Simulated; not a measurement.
## Single-point calculation of Co

System: Co (P6₃/mmc, 8 atoms in the cell).
Method: DFT, PBE, plane waves, PAW, spin-polarised.

The structure derives from a Materials Project entry. Some settings of this run were made unusual or wrong on purpose. Figures and captions count atoms from 1; the log counts them from 0 in places.

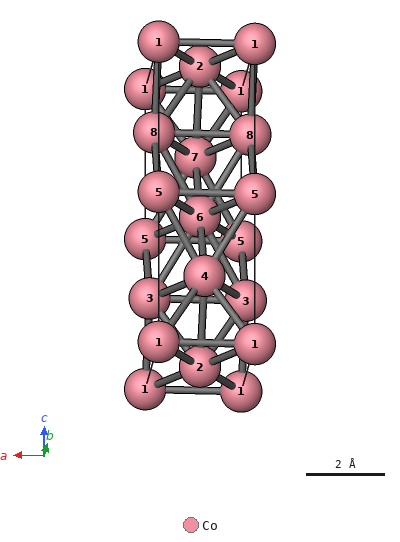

Fig. 1: The structure (ball-and-stick view of the cell of the calculation, seen at an oblique angle; atoms are numbered from 1 in the order of the input). An atom can appear more than once, as a periodic image. Near neighbours in the periodic cell (some may lie outside the picture): Co has 12 Co at 2.48 to 2.49 Å.

### The input
```yaml
crystal:
  lattice:
    - [2.4915950707, 0.0, 0.0]
    - [-1.0e-10, 4.3155692543, 0.0]
    - [0.0, 0.0, 8.093317643]
  atoms:
    - { symbol: Co, position: [0.0, 0.0, 0.0], spin: 1.86 }
    - { symbol: Co, position: [0.5, 0.5, 0.0], spin: 1.86 }
    - { symbol: Co, position: [0.0, 0.3333333333, 0.25], spin: 1.88 }
    - { symbol: Co, position: [0.5, 0.8333333333, 0.25], spin: 1.88 }
    - { symbol: Co, position: [0.0, 0.0, 0.5], spin: 1.86 }
    - { symbol: Co, position: [0.5, 0.5, 0.5], spin: 1.86 }
    - { symbol: Co, position: [0.5, 0.1666666667, 0.75], spin: 1.88 }
    - { symbol: Co, position: [1.0, 0.6666666667, 0.75], spin: 1.88 }
basis:
  ecutwfc: 420
kpoints:
  mp_grid: { grid: [1, 1, 1] }
hamiltonian:
  xc: pbe
scf:
  occupations: { method: gaussian, width: 0.15 }
  max_iter: 50
output:
  forces: true
  eigenvalues: true
  stress: true
magnetization:
  spin_polarized: true
```

Run on 2 threads of Intel Xeon @ 2.50GHz (Skylake/Cascade Lake), 189 GiB of memory available, shared host.

Run as:
```bash
dft run input.yaml --threads 2 --pin off --max-ram 5120MiB --backend cpu --events-out ev --progress --plain --runs-dir out
```

### Log
```
Engine: dft, x86_64-unknown-linux-gnu
Pseudopotentials: kind: paw
Pseudopotential: Co, paw, valence charge 17, recommended cutoff 420 eV (normal), Co.paw
Functional definition: PBE
  parameter kappa = 0.804
  parameter beta = 0.06672455060314922
  exchange = pbe_x(kappa = kappa, mu = beta*pi^2/3)
  correlation = pbe_c(beta = beta)
Crystal: 8 atoms, lattice volume = 87.025 Å³
Basis set: ecut = 420 eV, 1685 PW (Γ), exchange–correlation on 36×60×120 points (8 copies of the dense FFT grid, shifted against one another)
Bands: 91, of which v1, the nominal top of the filled ones, is band 68 counted from 1 (67 counted from 0)
Symmetry: 16 space group operations
Space group: P63/mmc (ITA 194), of the structure as read, at distance tolerance 4.4e-5 Å
Magnetic group: BNS 194.263 (UNI 1493), of the structure as read, at distance tolerance 4.4e-5 Å
k-points: 1
Non-local potential: Co, projectors of the file, l = 0: 3, l = 1: 2, l = 2: 3, l = 3: 1
PAW form: soft (Blöchl's): semilocal exchange-correlation on the pseudo side does not see the compensation charge
PAW one-centre angular grid: Co, 590 points (default); XC on 64 Gauss nodes
Initial density: superposition of atomic densities (chi_scale 0.1, normalization cell)
Starting moments: Σ|m| = 14.96 μB on 8 of 8 sites
Initial wavefunctions: pseudopotential atomic-orbital guess
Functional: x = pbe(κ = 0.804, μ = 0.2195149727645171), c = pbe(β = 0.06672455060314922)
SCF iter   1: F=—  HF=-41015.523657 eV  |F-HF|=—  |Δ(HF+E_count)|=         —  Δρ=1.83e-1 (↑6.35e-2 ↓1.83e-1)  dr2=9.28e0  dr2_m=1.12e1  M=19.443 μB ∫|m|=19.543 μB  β_m=0.30  ethr=3.10e-3  ⟨swp⟩=5.0  Hψ=540  notcnv=0  defer=8
Mixer restart at iter 1: flushing history
preconditioner: auto → Kerker (q_TF=auto, 2.939 Å⁻¹)  [metal: Δε(μ)=0.043 eV  Ē_g=8.937 eV  σ=0.150 eV  W_gap=0.16  n_scr=32 (ndim 8)  ℏωp=33.8 eV  f_vac=0.000  D(μ)=20.14/eV (n_scr^D=404)]
spin=Collinear: Kerker preconditioning applied to the charge; magnetization (m = ρ↑ − ρ↓) channel mixes plain (no charge-response kernel on spin).
SCF iter   2: F=—  HF=-41012.070679 eV  |F-HF|=—  |Δ(HF+E_count)|=    3.45e0  Δρ=9.04e-2 (↑6.29e-2 ↓9.04e-2)  dr2=1.31e0  dr2_m=4.19e0  M=18.181 μB ∫|m|=18.414 μB  β_m=0.46  ethr=3.10e-3  ⟨swp⟩=2.5  Hψ=281  notcnv=0  defer=19
SCF iter   3: F=—  HF=-41015.543923 eV  |F-HF|=—  |Δ(HF+E_count)|=    3.47e0  Δρ=3.05e-2 (↑2.43e-2 ↓3.05e-2)  dr2=2.39e-1  dr2_m=4.60e-1  M=18.000 μB ∫|m|=18.318 μB  β_m=0.56  ethr=9.64e-4  ⟨swp⟩=2.5  Hψ=276  notcnv=0  defer=19
SCF iter   4: F=—  HF=-41016.855911 eV  |F-HF|=—  |Δ(HF+E_count)|=    1.31e0  Δρ=9.73e-3 (↑9.73e-3 ↓9.50e-3)  dr2=1.80e-1  dr2_m=6.45e-3  M=17.902 μB ∫|m|=18.248 μB  β_m=0.73  ethr=1.76e-4  ⟨swp⟩=2.0  Hψ=309  notcnv=0  defer=19
SCF iter   5: F=—  HF=-41016.910762 eV  |F-HF|=—  |Δ(HF+E_count)|=   5.49e-2  Δρ=4.25e-3 (↑2.08e-3 ↓4.25e-3)  dr2=1.78e-2  dr2_m=4.07e-3  M=17.896 μB ∫|m|=18.227 μB  β_m=0.74  ethr=1.32e-4  ⟨swp⟩=2.0  Hψ=269  notcnv=0  defer=19
SCF iter   6: F=—  HF=-41016.909003 eV  |F-HF|=—  |Δ(HF+E_count)|=   1.76e-3  Δρ=1.69e-3 (↑1.19e-3 ↓1.69e-3)  dr2=3.21e-3  dr2_m=3.88e-4  M=17.919 μB ∫|m|=18.252 μB  β_m=0.87  ethr=1.31e-5  ⟨swp⟩=2.0  Hψ=226  notcnv=0  defer=19
SCF iter   7: F=—  HF=-41016.910621 eV  |F-HF|=—  |Δ(HF+E_count)|=   1.62e-3  Δρ=1.45e-3 (↑1.16e-3 ↓1.45e-3)  dr2=2.73e-3  dr2_m=8.18e-5  M=17.919 μB ∫|m|=18.258 μB  β_m=0.72  ethr=2.36e-6  ⟨swp⟩=2.0  Hψ=330  notcnv=0  defer=19
SCF iter   8: F=—  HF=-41016.909976 eV  |F-HF|=—  |Δ(HF+E_count)|=   6.45e-4  Δρ=3.78e-4 (↑2.46e-4 ↓3.78e-4)  dr2=2.92e-4  dr2_m=1.51e-5  M=17.923 μB ∫|m|=18.264 μB  β_m=0.75  ethr=2.01e-6  ⟨swp⟩=2.0  Hψ=259  notcnv=0  defer=19
SCF iter   9: F=—  HF=-41016.909966 eV  |F-HF|=—  |Δ(HF+E_count)|=   1.02e-5  Δρ=2.25e-4 (↑9.60e-5 ↓2.25e-4)  dr2=3.23e-5  dr2_m=8.86e-6  M=17.921 μB ∫|m|=18.262 μB  β_m=0.87  ethr=2.15e-7  ⟨swp⟩=2.0  Hψ=224  notcnv=0  defer=19
SCF iter  10: F=—  HF=-41016.909980 eV  |F-HF|=—  |Δ(HF+E_count)|=   1.34e-5  Δρ=2.38e-4 (↑7.93e-5 ↓2.38e-4)  dr2=5.68e-5  dr2_m=5.61e-6  M=17.921 μB ∫|m|=18.263 μB  β_m=0.87  ethr=2.37e-8  ⟨swp⟩=2.0  Hψ=240  notcnv=0  defer=19
SCF iter  11: F=—  HF=-41016.909979 eV  |F-HF|=—  |Δ(HF+E_count)|=   4.54e-7  Δρ=7.87e-5 (↑4.07e-5 ↓7.87e-5)  dr2=7.55e-6  dr2_m=4.10e-7  M=17.921 μB ∫|m|=18.262 μB  β_m=0.74  ethr=2.37e-8  ⟨swp⟩=2.0  Hψ=237  notcnv=0  defer=19
SCF iter  12: F=—  HF=-41016.909978 eV  |F-HF|=—  |Δ(HF+E_count)|=   1.29e-6  Δρ=1.19e-5 (↑6.32e-6 ↓1.19e-5)  dr2=9.18e-8  dr2_m=2.41e-8  M=17.921 μB ∫|m|=18.263 μB  β_m=0.87  ethr=5.55e-9  ⟨swp⟩=2.0  Hψ=239  notcnv=0  defer=19
SCF iter  13: F=—  HF=-41016.909978 eV  |F-HF|=—  |Δ(HF+E_count)|=   6.97e-8  Δρ=1.26e-5 (↑5.61e-6 ↓1.26e-5)  dr2=1.73e-7  dr2_m=1.34e-8  M=17.921 μB ∫|m|=18.262 μB  β_m=0.93  ethr=6.75e-11  ⟨swp⟩=2.0  Hψ=308  notcnv=0  defer=19
SCF iter  14: F=-41016.909978 eV  HF=-41016.909978 eV  |F-HF|=1.31e-10  |Δ(HF+E_count)|=   1.99e-8  Δρ=5.78e-7 (↑4.24e-7 ↓5.78e-7)  dr2=3.27e-10  dr2_m=9.34e-11  M=17.921 μB ∫|m|=18.262 μB  ethr=6.75e-11  ⟨swp⟩=8.5  Hψ=843  notcnv=0
SCF 1 converged in 14 iterations: F = -41016.909978 eV  dr2 = 3.27e-10
  greatest PAW one-centre occupation: 1.003 electrons in one spin orbital (limit 2), on the Co atom at site 1 (counted from 0), in its partial waves of l = 1
```

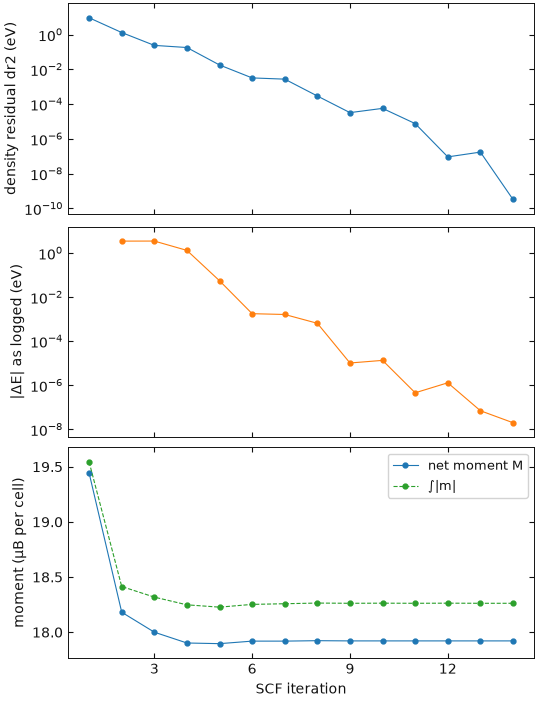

Fig. 2: Convergence of the self-consistent field: density residual dr2, size of the energy change and magnetic moment against the SCF iteration. The residual falls almost steadily, with no more than small rises. The net moment goes from 19.4 to 17.9 μB per cell.

```
SCF converged after 14 iterations
Magnetization: 17.9213 μB (76.9607 up, 59.0393 down)
Absolute magnetization: 18.2609 μB (∫|ρ↑−ρ↓|, with the PAW one-centre terms)
Spin contamination: 0.0975 ħ² per cell (⟨S²⟩ above its minimum at these occupations)
Per-site moments (μB) at R_I (Å): [(2.1621998288258735, 1.024064840939891), (2.162199828825872, 1.024064840939891), (2.270291407581751, 1.024064840939891), (2.2702914075817504, 1.024064840939891), (2.162199828825871, 1.024064840939891), (2.162199828825871, 1.024064840939891), (2.270291407581751, 1.024064840939891), (2.2702914075817517, 1.024064840939891)]
Free energy (F): -41016.909978 eV
Harris-Foulkes:  -41016.909978 eV  (|F-HF|=1.31e-10)
Internal energy: -41016.883814 eV  (E = F + TS)
E sigma→0 (E₀):  -41016.896896 eV
Entropy (-TS):   -0.026164 eV (-3.271 meV/atom)
Fermi energy:    18.736135 eV
--- Per-component energies (eV) ---
  E_band       = -1976.116026
  E_kinetic    = 3627.521447
  E_local      = -22679.543880  (includes V_loc(G=0)·N_el)
  E_nonlocal   = 3632.337426
  E_hartree    = 9504.454452
  E_xc         = -1275.619861
  E_vxc        = -1646.003452  (∫ρ·V_xc dr)
  E_paw        = -12127.971150  (= ΣΔE_a)
  E_vpaw       = -3919.334814  (= ΣTr[D̂ρ^β])
  E_aug_tail   = 0.000700  (compensation charges beyond the density's cutoff)
  E_ewald      = -21698.062949
  E_smearing   = -0.026164  (= −TS)
  E_closure    = -0.000000  (closes the sum)
  Σ components = -41016.909978   (vs F -41016.909978, Δ=0.00e0)
--- Forces (eV/Å), atoms counted from 1 ---
  atom   1  Co     0.00000000    -0.00000000     0.00000000
  atom   2  Co     0.00000000    -0.00000000     0.00000000
  atom   3  Co    -0.00000000     0.52076931     0.00000000
  atom   4  Co    -0.00000000     0.52076931     0.00000000
  atom   5  Co    -0.00000000     0.00000000     0.00000000
  atom   6  Co     0.00000000     0.00000000    -0.00000000
  atom   7  Co     0.00000000    -0.52076931     0.00000000
  atom   8  Co     0.00000000    -0.52076931     0.00000000
  max |Σ_I F_I| component: 7.37e-25 eV/Å
--- Stress (GPa, compression-positive) ---
      -47.282110      -0.000000      -0.000000
       -0.000000      13.717028       0.000000
       -0.000000       0.000000      72.739376
  P = ⅓ Tr σ = 13.0581 GPa (130.581 kbar)
--- Band table (eV) ---
  k-point 0 ↑: bands = ["-77.7767", "-77.7652", "-77.7318", "-77.7303", "-77.7106", "-77.6989", "-77.6756", "-77.6741", "-41.5042", "-41.4081", "-41.4069", "-41.3764", "-41.2699", "-41.2483", "-41.2251", "-41.1507", "-41.0773", "-41.0626", "-41.0335", "-41.0328", "-40.8621", "-40.8413", "-40.8354", "-40.8154", "-40.6123", "-40.5848", "-40.5583", "-40.5399", "-40.5307", "-40.5259", "-40.4995", "-40.4854", "9.4422", "11.6767", "11.6787", "13.0666", "13.2759", "13.3111", "14.0901", "14.2951", "14.4296", "14.5141", "14.5247", "15.2335", "15.3626", "15.4062", "15.4810", "15.5506", "15.5561", "15.7580", "15.7855", "15.8629", "15.9303", "15.9716", "15.9982", "16.1486", "16.1865", "16.2288", "16.4938", "16.5062", "16.5216", "16.5249", "16.5386", "16.5834", "16.9047", "17.1704", "17.2542", "17.2658", "17.3932", "17.6188", "17.6568", "17.7597", "17.7685", "17.8007", "17.8295", "18.1119", "18.5496", "19.7385", "20.7600", "21.4495", "24.7681", "25.3275", "25.3867", "28.5849", "29.5644", "30.2779", "31.5757", "33.0999", "33.2084", "33.2259", "36.4864"]
  k-point 0 ↓: bands = ["-75.1193", "-75.1042", "-75.0684", "-75.0663", "-75.0626", "-75.0472", "-75.0253", "-75.0233", "-38.7259", "-38.7209", "-38.6909", "-38.6263", "-38.5696", "-38.5549", "-38.5416", "-38.5398", "-38.5196", "-38.4347", "-38.4340", "-38.4237", "-38.4185", "-38.3704", "-38.3124", "-38.3067", "-38.0779", "-38.0558", "-38.0039", "-38.0020", "-37.9920", "-37.9816", "-37.9410", "-37.9307", "9.8020", "11.9916", "12.1975", "14.3454", "14.5249", "14.7165", "15.0891", "15.3866", "15.8038", "15.8865", "16.2557", "16.8859", "16.8936", "16.9101", "17.0759", "17.4249", "17.5542", "17.6314", "17.8390", "17.8778", "17.9377", "18.0420", "18.1234", "18.2539", "18.3861", "18.4479", "18.5028", "18.9037", "19.2916", "19.3244", "19.3247", "19.3665", "19.4836", "19.5349", "19.8543", "19.8584", "19.8935", "19.9831", "20.1230", "20.1454", "20.4373", "20.4672", "20.5617", "20.5819", "20.6122", "20.7641", "22.1373", "22.4928", "25.9325", "26.5417", "26.6473", "29.6707", "30.2184", "31.3981", "32.3635", "33.7320", "33.9292", "33.9570", "37.2344"]
```

### Outcome

- outcome: converged
- space group (tolerance 0.01 Å): P6₃/mmc (194)
- electrons treated: 136
- free energy: −41016.9100 eV
- Fermi energy: 18.736 eV
- gap on the k-point mesh: 0.35 eV
- net moment of the cell: 17.92 μB
- integrated absolute moment: 18.26 μB
- pressure: 13.06 GPa
- largest force (length of the vector): 0.521 eV/Å
- wall time: 4.3 s (CPU time 6.8 s)
- peak memory: 0.38 GiB

### What went wrong

A setting was made wrong on purpose: one k-point for a small cell (`kpoints.mp_grid.grid`). One point cannot sample the zone of a small cell. The run converged all the same; its numbers are those of the faulty input and shouldn't be used. The program warns: no lower state was ruled out. The mesh needn't hold the band edges, so the true gap of this method can differ.
